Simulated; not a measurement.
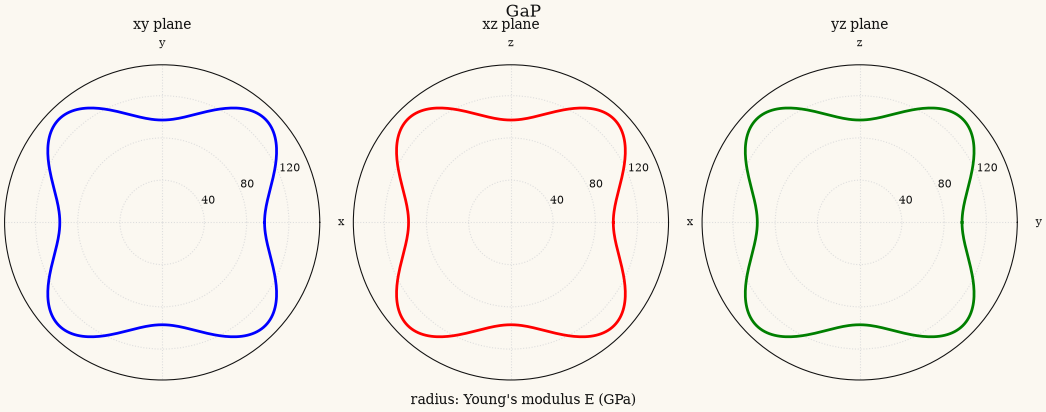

Plotted: Young's modulus as a function of direction in the xy, xz and yz planes for GaP, space group F-43m (No. 216).

The given structure:
```yaml
crystal:
  lattice:
    - [0.00000, 2.72525, 2.72525]
    - [2.72525, 0.00000, 2.72525]
    - [2.72525, 2.72525, 0.00000]
  atoms:
    - { symbol: Ga, position: [0.00000, 0.00000, 0.00000] }
    - { symbol: P, position: [0.75000, 0.75000, 0.75000] }
```

Computed with an electronic-structure code: plane-wave DFT, no spin polarisation; elastic constants in Voigt order on the axes of the given cell. Level: PBE.

```json
{"setting": "k mesh", "value": "6×6×6"}
{"setting": "occupations", "value": "fixed"}
{"setting": "potentials", "value": "built-in PAW"}
{"setting": "wave cutoff", "value": "420 eV"}
{"setting": "density cutoff", "value": "1680 eV"}
{"setting": "program settings", "value": "xc grid level 2, xc grid task forces"}
```

> How anisotropic is Young's modulus?

Over all directions E runs from 97 to 161 GPa, a ratio of 1.66.

> What is E along the Cartesian axes and along their diagonal?

E is 97 GPa along x, y and z alike, and 161 GPa along the body diagonal x + y + z.

The PBE elastic-constant run behind this (2 atoms in its input) took 42 s (wall time) on 2 threads of Intel Xeon at 2.5 GHz (Skylake/Cascade Lake), with a peak memory of 0.37 GiB. Launch command: `dft run input.yaml --threads 2 --pin off --max-ram 5632MiB --backend cpu --events-out ev --progress --plain --runs-dir out`. The host was shared with other jobs. The program was a development build.
